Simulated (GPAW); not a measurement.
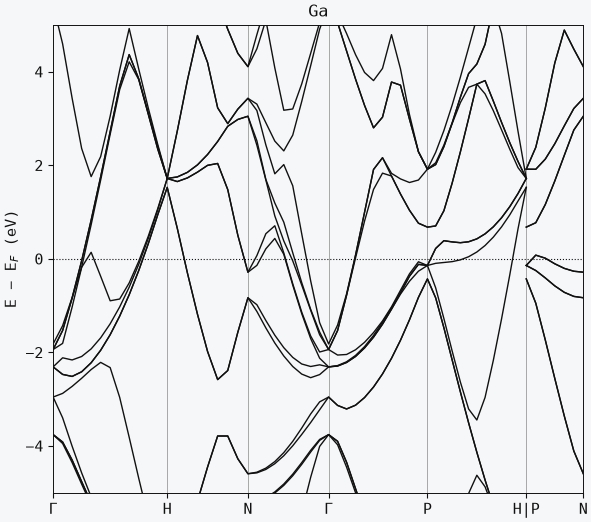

Band structure. Energies are counted from the Fermi level.

### What lattice type does the k path imply?

A body-centred cubic lattice: the path Γ–H–N–Γ–P–H|P–N runs through the special points of its Brillouin zone.

System: Ga, space group I-43d, 6 atoms in the primitive cell.

```
Ga
1.0
    -2.99241    2.99241    2.99241
     2.99241   -2.99241    2.99241
     2.99241    2.99241   -2.99241
Ga
6
Direct
  0.37500 0.62500 0.75000
  0.62500 0.75000 0.37500
  0.87500 0.25000 0.12500
  0.75000 0.37500 0.62500
  0.12500 0.87500 0.25000
  0.25000 0.12500 0.87500
```

Level of theory: PBEsol, PAW data sets generated in the run's folder for this functional, no spin polarisation, no spin-orbit coupling, 6×6×6 k mesh, 600 eV cutoff, Fermi-Dirac smearing of 0.05 eV; code GPAW 26.7.0.

### Is there a gap at the Fermi level?

A metal: bands cross the Fermi level along this path.

The k mesh is thin for a metal, so its Fermi level is uncertain. This isn't the form of Ga at room conditions, which is orthorhombic. Bands are joined in order of energy, so crossings between the computed points show as kinks or gaps.

Run time: the PBEsol band structure behind this (6 atoms in its input) took 1.7 min on one thread of Arm Neoverse V2. The host was shared, so the time is rough.
